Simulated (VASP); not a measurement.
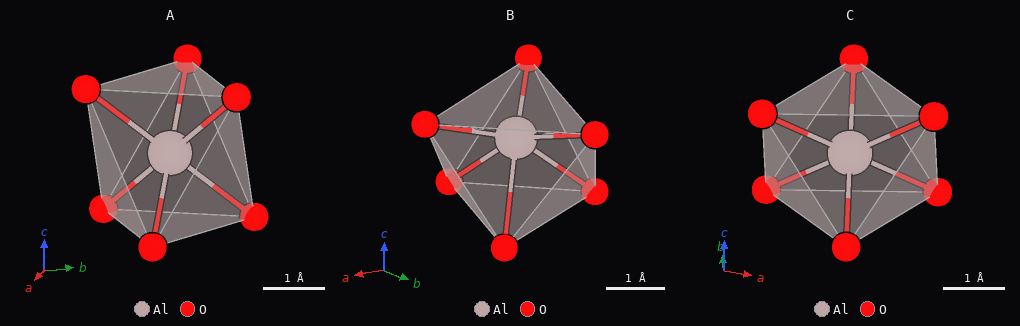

Coordination polyhedra in Al₂O₃ (R-3). Shape measures S are computed against regular polyhedra or, for capped shapes, the nearer of the equal-edge and equal-bond forms. Source: the end point of a relaxation with VASP Kohn-Sham DFT of a periodic cell, rev-vdW-DF2, VASP PAW PBE potentials, recommended (VASP 6.6.1).

Question: Name each polyhedron.

Answer: A. Al2 site, AlO6: a slightly distorted octahedron (coordination number 6, S = 0.61; next best trigonal prism, S = 15.0); mean bond 1.93 Å.
B. Al1 site, AlO6: a clearly distorted octahedron (coordination number 6, S = 1.23; next best trigonal prism, S = 17.1); mean bond 1.93 Å.
C. Al3 site, AlO6: a slightly distorted octahedron (coordination number 6, S = 0.39; next best trigonal prism, S = 16.5); mean bond 1.92 Å.

Timing: the rev-vdW-DF2 cell relaxation behind this (10 atoms in its input) took 21 min (wall time) on one MPI rank of Intel Xeon 6975P-C (Granite Rapids). Launch command: `mpirun -np 1 vasp_std > vasp.out`. The host was shared with other jobs, which can slow a run.
